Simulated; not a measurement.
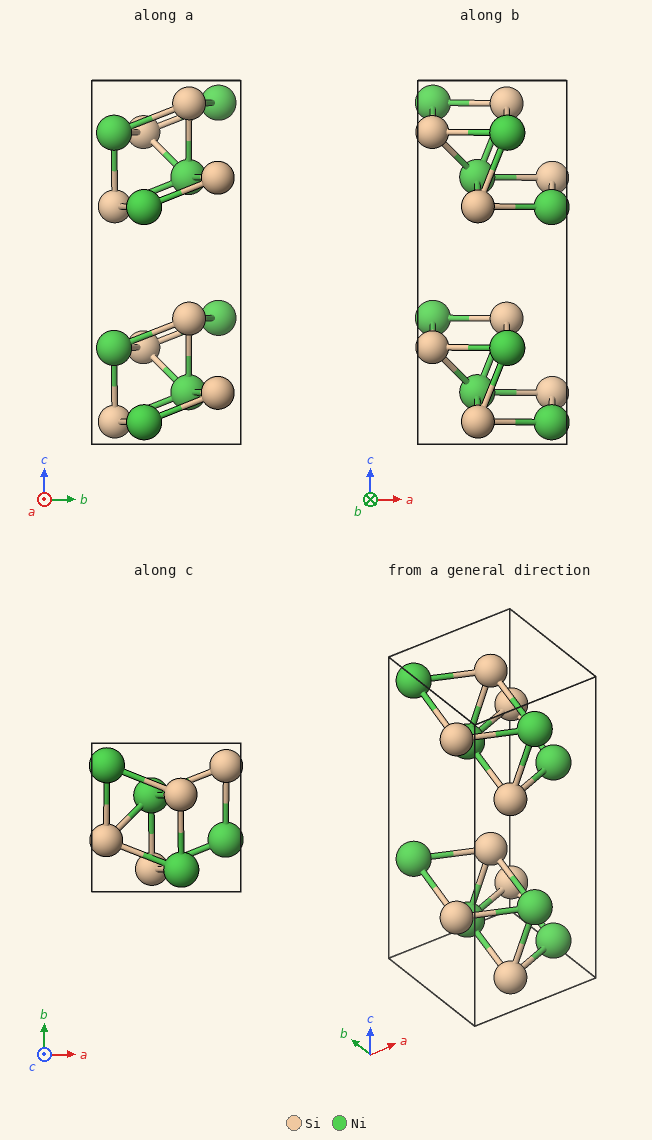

Structure drawing (ball-and-stick), viewed along the a axis, along the b axis, along the c axis and from a general direction. The frame is the conventional unit cell; atoms at its boundary are shown with their periodic copies.

Bond cut-offs: Ni–Si up to 2.95 Å (cut-off distances).

Q: What ratio of elements does the structure have?

A: SiNi. The cell holds 8 Si, 8 Ni, counting shared atoms by their share.

Q: What are the crystal system and the lattice centring?

A: Primitive monoclinic.

Q: Name the space group.

A: P2_1 (No. 4).

Q: Describe the connectivity.

A: The contacts within bonding distance build SiNi layers parallel to (001).

It goes back to a structure as deposited in the Crystallography Open Database. The crystal was then opened or pressed together across a cut. It was the input of a calculation with the program.

At this level of theory the run's own cell isn't at rest (stretched, at -7 GPa and forces up to 1.5 eV/Å), so its distances can differ from those at equilibrium, the more so the softer the solid.

Run time: the PBEsol single point behind this (16 atoms in its input) took 53 s of wall time on 2 threads of AMD EPYC 9R45 (Zen 5), with a peak memory of 1.9 GiB. The host was shared, so the time is rough. The program was a development build.
